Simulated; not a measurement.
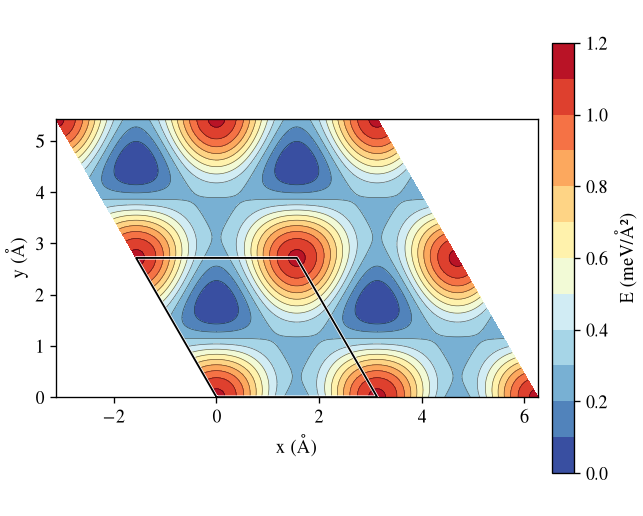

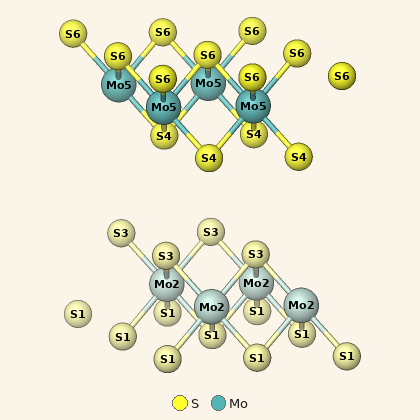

Energy landscape of a bilayer of two MoS₂ sheets (1T type) (6 atoms in the cell). The upper layer of a bilayer is slid over the lower one; relaxed at each slide: nothing; the origin of the map has S4 above S3; the distance between the facing planes is held at 3.84 Å. Places are given modulo a cell vector. The map is drawn in real space over the plane of the slide. Grid: 6 × 6 points; 10 points were computed and 26 follow by symmetry. Energies: meV/Å², counted from the lowest grid point. At a held distance the lowest stacking need not be the one that binds best once the distance relaxes. All numbers below come from DFT PBE+D3(BJ), scalar-relativistic, plane waves, PAW. Settings: cutoff 420 eV, k-mesh 12×12×1, gaussian smearing 0.1 eV, no spin polarisation.

Drawn: filled contours, the outline of one cell of the 2 × 2 shown. Between grid points the surface is interpolated. The second picture is the structure at the lowest point; the lower layer is drawn fainter.

Where are the wells?

The lowest grid point is at (2/6, 4/6) of the cell vectors. The highest grid point, (0/6, 0/6) of the cell vectors, lies 1.12 meV/Å² above the lowest. Facing atoms of the upper layer at the lowest point: S above Mo of a deeper plane, the Mo behind them above S; at the highest: S above S, the Mo behind them above S.

Each point was launched as `dft run input.yaml --threads 1 --pin off --max-ram 3072MiB --backend cpu --events-out ev --progress --plain --runs-dir out`. The whole map (10 points run) took 4.3 min on 1 thread of Arm Neoverse V2 (shared host).

PAW datasets: the set soft_1.
